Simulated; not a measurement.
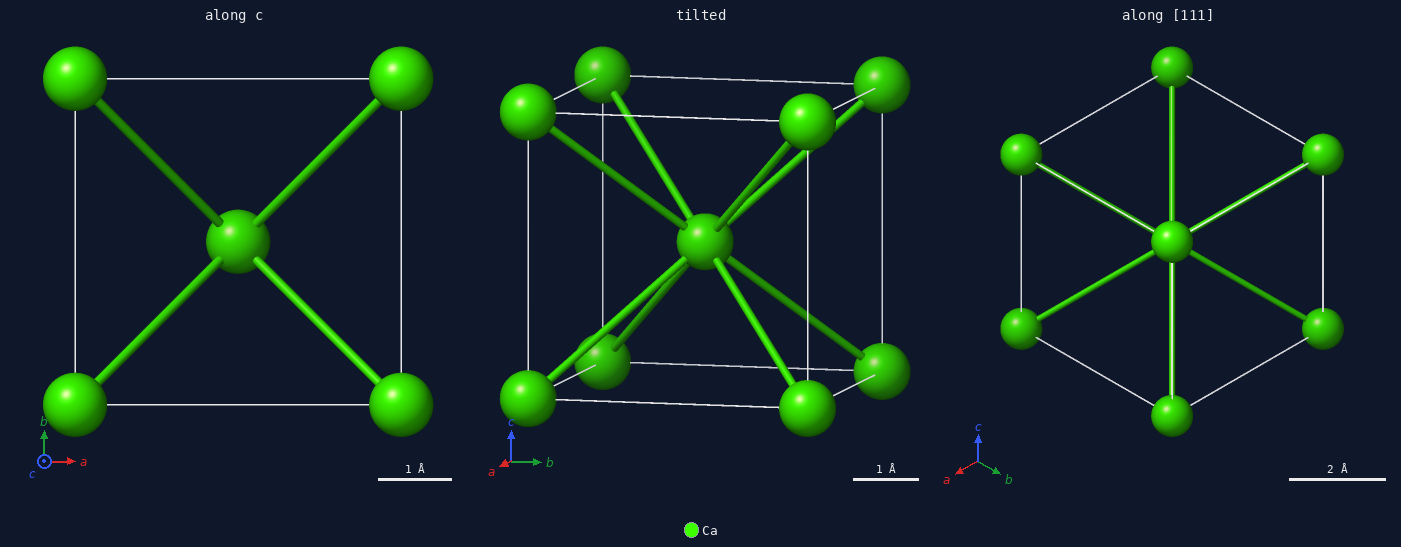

The image is a ball-and-stick drawing of a crystal, viewed along the c axis, slightly off an axis and along [111]. One conventional unit cell is outlined, and atoms on its boundary appear in each equivalent place. Cell: a = 4.480 Å, b = 4.480 Å, c = 4.480 Å, α = 90.00°, β = 90.00°, γ = 90.00°.

What structure is drawn here?

- The element is calcium.
- It belongs to space group Im-3m (No. 229) and has a body-centred cubic lattice.
- This arrangement goes by the name body-centred cubic (W type).
- The cell holds two atoms.
- The neighbours of Ca are eight Ca in a cubic arrangement at about 3.9 Å.
- The bonds build a three-dimensional framework.

Its origin is a measured structure from the Crystallography Open Database. Earlier steps of the study may have refined or changed the cell and positions. The program was used for an electronic-structure calculation on it.

The LDA single point behind this took 2.4 s on one thread (processor not recorded). The program was a development build.
